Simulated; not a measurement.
## Energy of Te along an even scaling of the cell

System: Te (R-3m, 1 atom in the cell).
Method: Kohn-Sham DFT of a periodic cell, PBE, built-in PAW, no spin polarisation.

The 6 runs differ only in the geometry, by an even scaling of the cell at fixed fractional positions. The structure derives from a Materials Project entry.

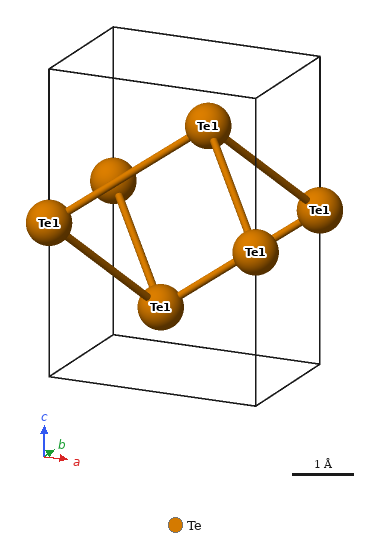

Figure 1. The structure of run 4 (ball-and-stick view of the cell 3 times as large as that of the calculation, set on its symmetry axes, seen slightly off an axis; atoms are numbered from 1 in the order of the input).

## Input of run 4
```yaml
crystal:
  lattice:
    - [2.3211756774, 1.3401314022, 1.7021523992]
    - [-2.3211756774, 1.3401314022, 1.7021523992]
    - [0.0, -2.6802628044, 1.7021523992]
  atoms:
    - { symbol: Te, position: [0.5, 0.5, 0.5] }
hamiltonian:
  xc: pbe
  pseudopotentials: { kind: paw }
kpoints:
  mp_grid: { grid: [9, 9, 9] }
scf:
  occupations: { method: fermi_dirac, width: 0.05 }
output:
  forces: true
  stress: true
  eigenvalues: true
```

Command:
```bash
dft run input.yaml --threads 1 --pin off --max-ram 2560MiB --backend cpu --events-out ev --progress --plain --runs-dir out
```

Run 5 differs from it as follows:
```diff
-    - [2.3211756774, 1.3401314022, 1.7021523992]
-    - [-2.3211756774, 1.3401314022, 1.7021523992]
-    - [0.0, -2.6802628044, 1.7021523992]
+    - [2.3362486691, 1.348833798, 1.7132056465]
+    - [-2.3362486691, 1.348833798, 1.7132056465]
+    - [0.0, -2.6976675961, 1.7132056465]
```

## Results, with one run withheld

```csv
run,volume per atom (Å³),"free energy per atom, from the lowest run given (meV)",pressure (GPa)
1,29.277,65.77,6.95
2,30.523,23.91,3.92
3,31.146,11.22,2.62
4,31.769,3.33,1.46
5,32.392,?,?
6,33.015,0.00,−0.53
```

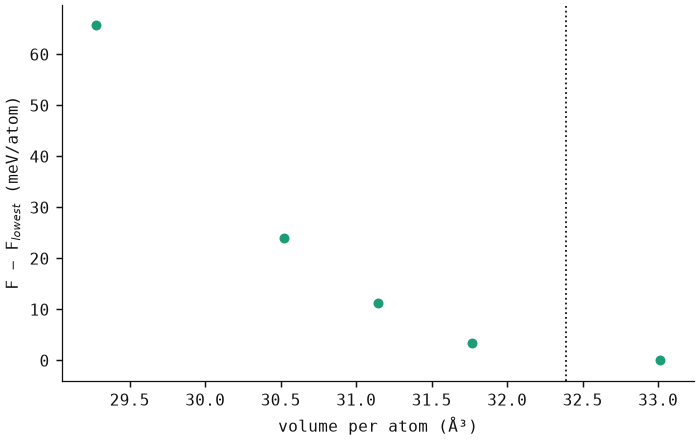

Figure 2. Free energy per atom of the runs given; the dotted line marks run 5.

What should run 5 give?

A cubic polynomial in V^(−2/3) (the Birch–Murnaghan form), fitted to the 5 runs given, misses them by at most 0.01 meV per atom. With x = V^(−2/3) − 0.10111 Å⁻², it reads F = 11.936 + 7801.9 x + 1.2216e+06 x² + 2.6438e+06 x³ (meV per atom). At run 5 it gives −0.28 meV per atom, and the run itself gives −0.27. The slope of the fit gives a pressure −dF/dV of 0.41 GPa there, and the run prints 0.41 GPa. The fit has its minimum at 32.654 Å³ per atom, where V d²F/dV² gives 50 GPa. Cell shape and fractional positions are held, so this is the stiffness under even scaling; the relaxed bulk modulus wasn't computed.

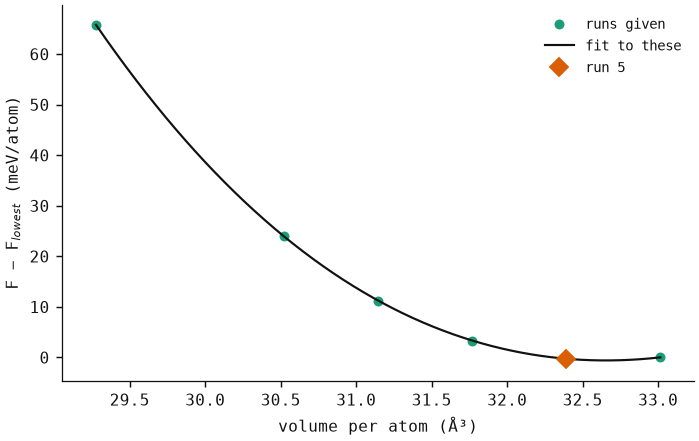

Figure 3. The fit and the withheld run.

## Output, shortened to warnings, some set-up lines, iterations and results (run 5)
```
Basis set: ecut = 420 eV, 647 PW (Γ), exchange–correlation on 48×48×48 points (8 copies of the dense FFT grid, shifted against one another)
Symmetry: 12 space group operations
k-points: 85 of 729
Initial density: superposition of atomic densities (neutral atoms: chi_scale 0, normalization atom), corrected by the library's trained network
[...]
SCF iter   1: F=—  HF=-6979.913035 eV  |F-HF|=—  |Δ(HF+E_count)|=         —  Δρ=9.71e-4  dr2=3.73e-4  ethr=1.77e-3  ⟨swp⟩=5.5  Hψ=6390  notcnv=0
SCF iter   2: F=—  HF=-6979.912494 eV  |F-HF|=—  |Δ(HF+E_count)|=   5.41e-4  Δρ=5.63e-4  dr2=1.13e-4  ethr=2.33e-6  ⟨swp⟩=2.0  Hψ=2326  notcnv=0
SCF iter   3: F=—  HF=-6979.912553 eV  |F-HF|=—  |Δ(HF+E_count)|=   5.83e-5  Δρ=1.96e-4  dr2=1.86e-5  ethr=7.09e-7  ⟨swp⟩=3.0  Hψ=1714  notcnv=0
SCF iter   4: F=—  HF=-6979.912560 eV  |F-HF|=—  |Δ(HF+E_count)|=   7.29e-6  Δρ=7.42e-5  dr2=2.09e-6  ethr=1.17e-7  ⟨swp⟩=2.0  Hψ=1270  notcnv=0
SCF iter   5: F=-6979.912559 eV  HF=-6979.912559 eV  |F-HF|=3.57e-8  |Δ(HF+E_count)|=   6.60e-7  Δρ=6.96e-6  dr2=5.92e-9  ethr=1.31e-8  ⟨swp⟩=2.0  Hψ=1702  notcnv=0
SCF iter   6: F=-6979.912559 eV  HF=-6979.912559 eV  |F-HF|=2.91e-10  |Δ(HF+E_count)|=   3.87e-8  Δρ=8.01e-7  dr2=2.44e-10  ethr=3.70e-11  ⟨swp⟩=2.8  Hψ=3884  notcnv=0
SCF 1 converged in 6 iterations: F = -6979.912559 eV  dr2 = 2.44e-10
SCF converged after 6 iterations
Free energy (F): -6979.912559 eV
Harris-Foulkes:  -6979.912559 eV  (|F-HF|=2.91e-10)
Internal energy: -6979.907209 eV  (E = F + TS)
E sigma→0 (E₀):  -6979.909884 eV
Entropy (-TS):   -0.005350 eV (-5.350 meV/atom)
Fermi energy:    9.519260 eV
--- Per-component energies (eV) ---
  E_band       = -255.569400
  E_kinetic    = 179.854180
  E_local      = -1200.726693  (includes V_loc(G=0)·N_el)
  E_nonlocal   = -310.560472
  E_hartree    = 779.393610
  E_xc         = -124.051362
  E_vxc        = -103.770309  (∫ρ·V_xc dr)
  E_paw        = -4661.824911  (= ΣΔE_a)
  E_vpaw       = -379.153991  (= ΣTr[D̂ρ^β])
  E_aug_tail   = -0.000168  (compensation charges beyond the density's cutoff)
  E_ewald      = -1641.991393
  E_smearing   = -0.005350  (= −TS)
  E_closure    = 0.000000  (closes the sum)
  Σ components = -6979.912559   (vs F -6979.912559, Δ=0.00e0)
--- Forces (eV/Å), atoms counted from 1 ---
  atom   1  Te     0.00000000     0.00000000     0.00000000
  max |Σ_I F_I| component: 6.57e-32 eV/Å
--- Stress (GPa, compression-positive) ---
        0.209790       0.000000       0.000000
       -0.000000       0.209790      -0.000000
        0.000000      -0.000000       0.810962
  P = ⅓ Tr σ = 0.4102 GPa (4.102 kbar)
```

Time and hardware: 6 timed runs behind this (PBE single point) needed 1.4 to 1.6 s of wall time each (median 1.5 s), on one thread of Intel Xeon at 2.3 GHz. The hosts were shared, and the program was a development build.
